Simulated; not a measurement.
**Al₉Ga₉HN₁₈ (cell charge −1, with a compensating background) (cell with a defect): density, localisation and related maps**

Input

```
crystal:
  lattice:
    - [1.0e-10, 5.4944476069, -5.1427755738]
    - [4.7583312073, -2.7472238035, -5.1427755738]
    - [-4.7583312073, -2.7472238034, -5.1427755738]
  atoms:
    - { symbol: Al, position: [-0.0001643886, -0.000271648, 0.0008250397] }
    - { symbol: Al, position: [0.3330616853, 0.6665022781, 0.0008250397] }
    - { symbol: Al, position: [-0.0013076215, 0.3368134053, 0.6664703915] }
    - { symbol: Al, position: [0.6660909983, 0.332757665, 0.0013969689] }
    - { symbol: Al, position: [0.3330508338, -0.0002824995, 0.6676375698] }
    - { symbol: Al, position: [-0.0013178822, 0.6653487845, 0.3379247861] }
    - { symbol: Al, position: [0.6701467387, 0.6653590452, 0.6664703915] }
    - { symbol: Al, position: [0.3336369909, 0.3327435161, 0.3338624594] }
    - { symbol: Al, position: [0.6660768495, 0.0003036576, 0.3338624594] }
    - { symbol: Ga, position: [0.9444540329, 0.2771283273, 0.2782706353] }
    - { symbol: Ga, position: [0.2794678509, 0.9461345176, 0.2783700307] }
    - { symbol: Ga, position: [0.9456811279, 0.6123477945, 0.9484117928] }
    - { symbol: Ga, position: [0.6104616606, 0.6111206996, 0.2782706353] }
    - { symbol: Ga, position: [0.2794788452, 0.2772316184, 0.9472922006] }
    - { symbol: Ga, position: [0.9456598025, 0.9472788477, 0.6134664252] }
    - { symbol: Ga, position: [0.6105649517, 0.9461455119, 0.9472922006] }
    - { symbol: Ga, position: [0.2806121811, 0.6123264692, 0.6134664252] }
    - { symbol: Ga, position: [0.6104748454, 0.2771415121, 0.6122660736] }
    - { symbol: "N", position: [0.0750433949, 0.4033062957, 0.4044301031] }
    - { symbol: "N", position: [0.4071991327, 0.0738657994, 0.4079596123] }
    - { symbol: "N", position: [0.0736182743, 0.740284941, 0.0765795609] }
    - { symbol: "N", position: [0.736639629, 0.7417100615, 0.4044301031] }
    - { symbol: "N", position: [0.4072196285, 0.4068342851, 0.0749959713] }
    - { symbol: "N", position: [0.0736220931, 0.0754552772, 0.7413883998] }
    - { symbol: "N", position: [0.7401676184, 0.0738862952, 0.0749959713] }
    - { symbol: "N", position: [0.4087886106, 0.7402887597, 0.7413883998] }
    - { symbol: "N", position: [0.7366413675, 0.4033080342, 0.7428421171] }
    - { symbol: "N", position: [0.1237588443, 0.1230065301, 0.1241500604] }
    - { symbol: "N", position: [0.4563398634, 0.7904255109, 0.1241500604] }
    - { symbol: "N", position: [0.1258403541, 0.4570346638, 0.7936249917] }
    - { symbol: "N", position: [0.7900051135, 0.4566717801, 0.1241391595] }
    - { symbol: "N", position: [0.4563373355, 0.1230040022, 0.791566002] }
    - { symbol: "N", position: [0.1258188238, 0.7924854905, 0.4581571552] }
    - { symbol: "N", position: [0.7903679971, 0.7925070208, 0.7936249917] }
    - { symbol: "N", position: [0.4563453985, 0.45666903, 0.4577913399] }
    - { symbol: "N", position: [0.7900023634, 0.1230120652, 0.4577913399] }
    - { symbol: H, position: [0.9414701805, 0.6081368472, 0.6093019942] }
  host:
    lattice:
      - [3.1722208049, 0.0, 0.0]
      - [-1.5861104024, 2.7472238034, 0.0]
      - [0.0, 0.0, 5.1427755738]
    atoms:
      - { symbol: Al, position: [0.0, 0.0, 0.9992953872] }
      - { symbol: Ga, position: [0.6666666667, 0.3333333333, 0.4972710445] }
      - { symbol: "N", position: [0.6666666667, 0.3333333333, 0.1116634303] }
      - { symbol: "N", position: [0.0, 0.0, 0.628170148] }
total_charge: -1
basis:
  ecutwfc: 420
  xc_grid: 2
kpoints:
  mp_grid: { grid: [2, 2, 2], shift: [0.5, 0.5, 0.5] }
hamiltonian:
  xc: pbe
scf:
  occupations: { method: gaussian, width: 0.01 }
output:
  forces: true
  stress: false
  eigenvalues: true
  charged_corrections:
    defect_position: [0.93055556, 0.59722222, 0.63888889]
    epsilon: [[9.3114, 0.0, 0.0], [0.0, 9.3114, 0.0], [0.0, 0.0, 10.5144]]
  write_density: true
  write_potential: true
  elf: true
  volumetric_format: npy
relax:
  adjacent_minimum: "off"
  f_tol: 0.025
  max_steps: 45
```

Run with:

```sh
dft run input.yaml --threads 4 --pin off --max-ram 10240MiB --backend cpu --events-out ev --progress --plain --runs-dir out
```

The fields are those of the run's last geometry, not of the input's.

Level of theory: DFT PBE, scalar-relativistic, plane waves, PAW.

In a PAW calculation such maps are meaningful between the atoms, not at the nuclei.

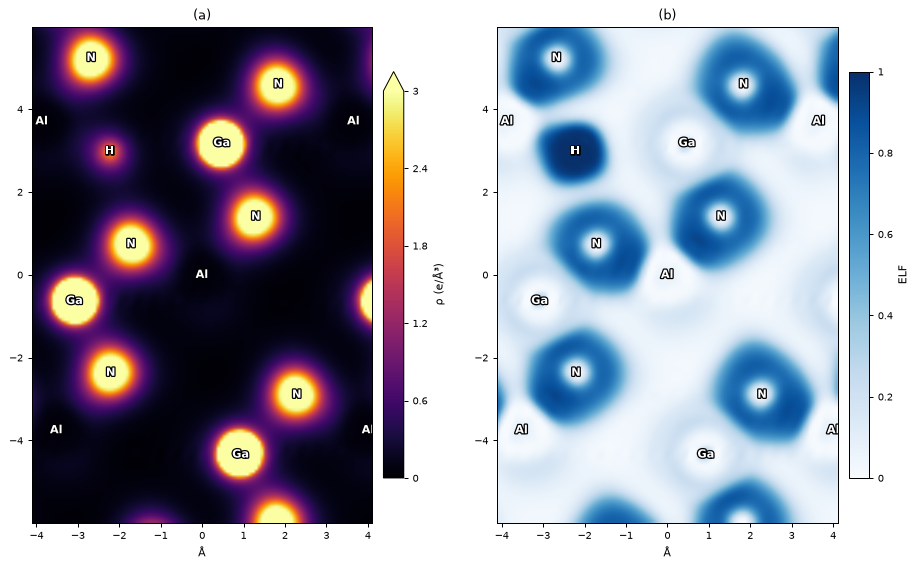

Figure 1. (a) valence electron density; (b) electron localisation function on the (11̄0) plane of the calculation cell.

Q: What do the fields say about this system?

A: Atoms in the plane: Al, Ga, N and H. Al–H (1.79 Å): the density is about 0.29 e/Å³ at the midpoint; the ELF climbs to about 1 towards the hydrogen. Al–N (1.87 Å): the density is about 0.71 e/Å³ at the midpoint; the ELF peaks at about 0.90 between the atoms; a polar covalent bond. Ga–N (1.94 Å): ρ is about 0.75 e/Å³ halfway; the ELF peaks at about 0.80 in the valence shell of N, 0.7 Å from its nucleus, and is about 0.45 at the midpoint. Al–N (1.91 Å): the density is about 0.68 e/Å³ at the midpoint; the ELF peaks at about 0.90 between the atoms; a polar covalent bond. Ga–N (1.96 Å): the density is about 0.73 e/Å³ at the midpoint; the ELF peaks at about 0.85 in the valence shell of N, 0.7 Å from its nucleus, and is about 0.45 at the midpoint. Between the atoms the lowest density in this plane is 0.02 e/Å³.

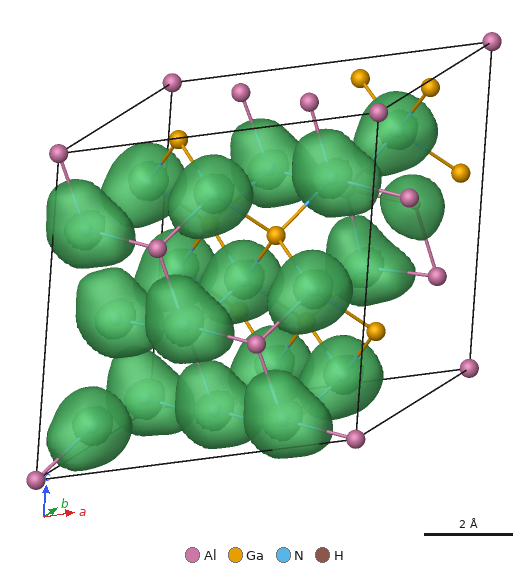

Figure 2. Isosurface of the electron localisation function at 0.7 (green), seen slightly off an axis. Only the valence region is drawn (cores and ρ < 0.01 e/Å³ removed). Sticks mark near contacts.

Q: Where are the electrons localised?

A: At this value the surface marks out one region around a hydrogen nucleus and 18 regions on N in which the atom's valence shell and bonds are merged, counted in one cell of 37 atoms. Regions shared between cells count once.

Q: Does the calculation give a band gap?

A: It is gapped, with a Kohn–Sham gap of 3.0 eV at the computed k-points, an upper bound to the gap of this method.

Time and hardware: a run of the PBE relaxation behind this (37 atoms in its input) took 61 s (wall time) on 4 threads of Arm Neoverse V1, with a peak memory of 1.1 GiB. The machine was shared with other jobs. The program was a development build.
